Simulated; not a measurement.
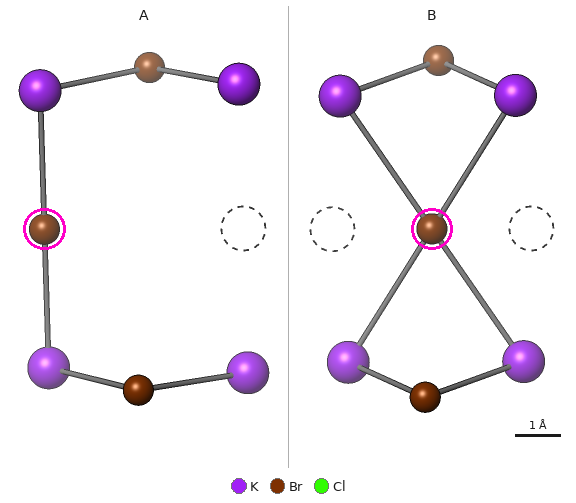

A vacancy jump of bromine in K₂BrCl (R-3m phase), in a cell of charge +1 (on a uniform background) with 15 atoms, whose images lie 9.0 Å apart. One frame is the relaxed vacancy; in the other the neighbouring Br atom (ringed) was set half-way along its jump of 4.52 Å and all atoms were relaxed in the symmetry of that start. Dashed circles mark empty sites. A ball-and-stick model of the slice 3.8 Å thick through the jump, out to 4.7 Å from its middle, seen across the jump.

Level of theory: DFT PBEsol, scalar-relativistic, plane waves, PAW. (plane-wave cutoff 420 eV; k-point mesh 3 × 3 × 4; occupations gaussian; smearing width 0.05 eV; no spin polarisation; atoms relaxed in a fixed cell; force threshold 0.02 eV/Å).

What does the half-way point cost?

Answer. Frame B is the half-way start after relaxation. It lies 0.66 eV above the relaxed vacancy. The atom stays half-way, on the straight line. The symmetry of the start was kept and can hold it there, so for a path with one hump at the middle this is the barrier or an upper bound to it. There it has 2 K as nearest neighbours, the closest at 2.90 Å. The gap on the mesh is 3.94 eV with the relaxed vacancy and 3.83 eV half-way.

Limits of the set-up: the cell is charged, on a uniform background, and energies carry no finite-size correction.

Time and hardware: of two of the runs behind this (PBEsol relaxation; inputs of 15 atoms), the shorter needed 62 s of wall time and the longer 2.2 min, on 4 threads of Arm Neoverse V1. Launch command: `dft run input.yaml --threads 4 --pin off --max-ram 9216MiB --backend cpu --events-out ev --progress --plain --runs-dir out`. The hosts were shared, so the times are rough. The program was a development build.
